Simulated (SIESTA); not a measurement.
# MnO$_{2}$: 7 runs along one coordinate

System: MnO$_{2}$ (P6₃/mmc, 6 atoms in the cell).
Method: Kohn-Sham DFT of a periodic cell, PBEsol, PseudoDojo 0.4 standard, converted to PSML, spin-polarised (SIESTA 5.4.2).

The 7 runs differ only in the geometry, by an even scaling of the cell at fixed fractional positions. The structure derives from a Materials Project entry.

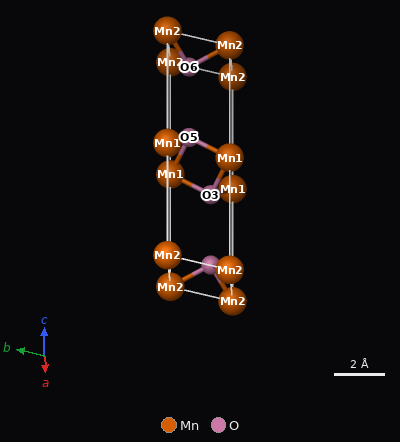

Figure 1. The structure of run 4 (ball-and-stick view of the cell of the calculation, seen at an oblique angle; atoms are numbered from 1 in the order of the input). An atom can appear more than once, as a periodic image.

**Input of run 4**
```
SystemName                      MnO2
SystemLabel                     MnO2
NumberOfSpecies                 2
NumberOfAtoms                   6
%block ChemicalSpeciesLabel
  1  25 Mn
  2   8 O
%endblock ChemicalSpeciesLabel

LatticeConstant                 1.0 Ang
%block LatticeVectors
     2.8549554371     0.0000000000     0.0000000000
    -1.4274777185     2.4724639352     0.0000000000
     0.0000000000     0.0000000000    10.2217427273
%endblock LatticeVectors
AtomicCoordinatesFormat         Fractional
%block AtomicCoordinatesAndAtomicSpecies
     0.0000000000     0.0000000000     0.5000000000  1  Mn
     0.0000000000     0.0000000000     0.0000000000  1  Mn
     0.6666666667     0.3333333333     0.4068564500  2  O
     0.6666666667     0.3333333333     0.0931435500  2  O
     0.3333333333     0.6666666667     0.5931435500  2  O
     0.3333333333     0.6666666667     0.9068564500  2  O
%endblock AtomicCoordinatesAndAtomicSpecies

%block kgrid.MonkhorstPack
    8   0   0  0.0
    0   8   0  0.0
    0   0   2  0.0
%endblock kgrid.MonkhorstPack
XC.Functional                   GGA
XC.Authors                      PBEsol
PAO.BasisSize                   DZP
PAO.EnergyShift                 0.003 Ry
Mesh.Cutoff                     800 Ry
Spin                            polarized
%block DM.InitSpin
    1   4.000
    2   4.000
    3   0.000
    4   0.000
    5   0.000
    6   0.000
%endblock DM.InitSpin
OccupationFunction              FD
ElectronicTemperature           0.05 eV
MaxSCFIterations                200
SCF.MustConverge                false
SCF.Mixer.Method                Pulay
SCF.Mixer.Weight                0.1
SCF.Mixer.History               10
SCF.DM.Tolerance                5.0e-05
SCF.H.Tolerance                 1.0e-03 eV
WriteForces                     true
Charge.Mulliken                 end
%block PAO.Basis
  Mn 5
  n=3 0 2
    2.738 0.000
  n=4 0 2
    7.595 0.000
  n=3 1 2
    3.070 0.000
  n=4 1 1
    7.595
  n=3 2 2
    5.098 0.000
%endblock PAO.Basis
```

Command:
```bash
siesta < MnO2.fdf > MnO2.out 2>&1
```

Run 5 differs from it as follows:
```diff
-     2.8549554371     0.0000000000     0.0000000000
-    -1.4274777185     2.4724639352     0.0000000000
-     0.0000000000     0.0000000000    10.2217427273
+     2.8738629778     0.0000000000     0.0000000000
+    -1.4369314888     2.4888383457     0.0000000000
+     0.0000000000     0.0000000000    10.2894383606
```

**Results, with one run withheld**

| run | volume per atom (Å³) | free energy per atom, from the lowest run given (meV) | pressure (GPa) | gap on the mesh (eV) |
| --- | --- | --- | --- | --- |
| 1 | 11.304 | 29.50 | 13.40 | 0.52 |
| 2 | 11.544 | 13.05 | 8.61 | 0.60 |
| 3 | 11.785 | 3.42 | 4.30 | 0.68 |
| 4 | 12.025 | 0.00 | 0.31 | 0.75 |
| 5 | 12.266 | ? | ? | ? |
| 6 | 12.507 | 9.52 | −6.33 | 0.89 |
| 7 | 12.747 | 21.16 | −9.13 | 0.96 |

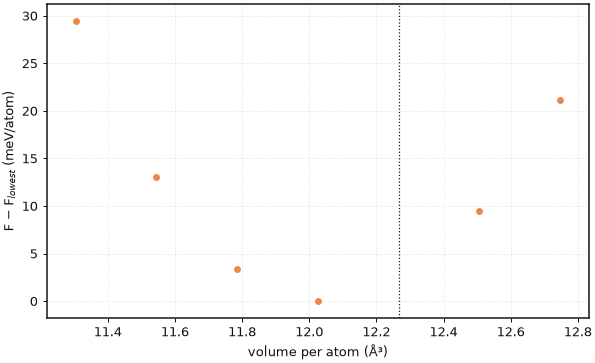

Figure 2. Free energy per atom of the runs given; the dotted line marks run 5.

Fit the runs given and predict run 5.

A cubic polynomial in V^(−2/3) (the Birch–Murnaghan form), fitted to the 6 runs given, misses them by at most 0.04 meV per atom. With x = V^(−2/3) − 0.19113 Å⁻², it reads F = 0.31957 + 719.28 x + 4.3142e+05 x² + 4.4851e+05 x³ (meV per atom). At run 5 it gives 2.25 meV per atom, and the run itself gives 2.27. The slope of the fit gives a pressure −dF/dV of −3.20 GPa there, and the run prints −3.24 GPa. The fit has its minimum at 12.046 Å³ per atom, where V d²F/dV² gives 184 GPa. Cell shape and fractional positions are held, so this is the stiffness under even scaling; the relaxed bulk modulus wasn't computed and can be far lower in a crystal of layers, chains or molecules like this one. The gap on the mesh goes, without turning, from 0.52 eV in run 1 to 0.96 eV in run 7; run 5 has 0.82 eV. These are gaps of this functional on this mesh, which can miss the band edges; they aren't the measured gap.

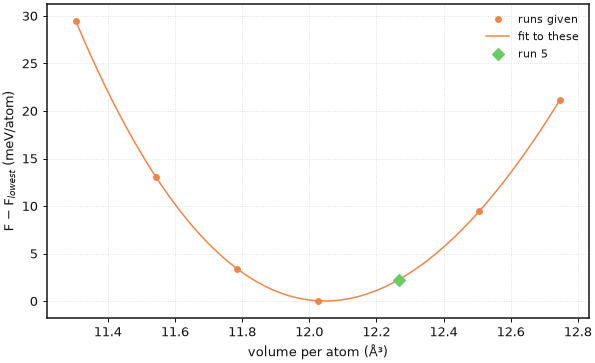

Figure 3. The fit and the withheld run.

**Some lines of the output (run 5)**
```
[...]
outcell: Cell volume (Ang**3)        :     73.5960
stepf: Fermi-Dirac step function
siesta: Etot    =     -7674.882595
siesta: FreeEng =     -7674.882595
        iscf     Eharris(eV)        E_KS(eV)     FreeEng(eV)     dDmax    Ef(eV) dHmax(eV)
siesta: E_KS(eV) =            -7713.9546
siesta: E_KS - E_eggbox =     -7713.9546
siesta: Etot    =     -7713.954648
siesta: FreeEng =     -7713.954665
siesta:         Fermi =      -6.388943
siesta: Cell volume =         73.596035 Ang**3
    Orbital volume contribution        =           3.027849 eV
```

Notes: Points of doubt noted for this run: mulliken charges mean little with such far-reaching orbitals. Semilocal DFT without U tends to delocalise the d electrons of such compounds and to underestimate the gap. With a small basis of atomic orbitals these values can differ much from converged plane-wave results.

Run times: 7 timed runs behind this (PBEsol single point; inputs of 6 atoms) took 1.9 to 2.4 min of wall time each (median 2.1 min), on one thread of Arm Neoverse V2. The hosts were shared with other jobs.
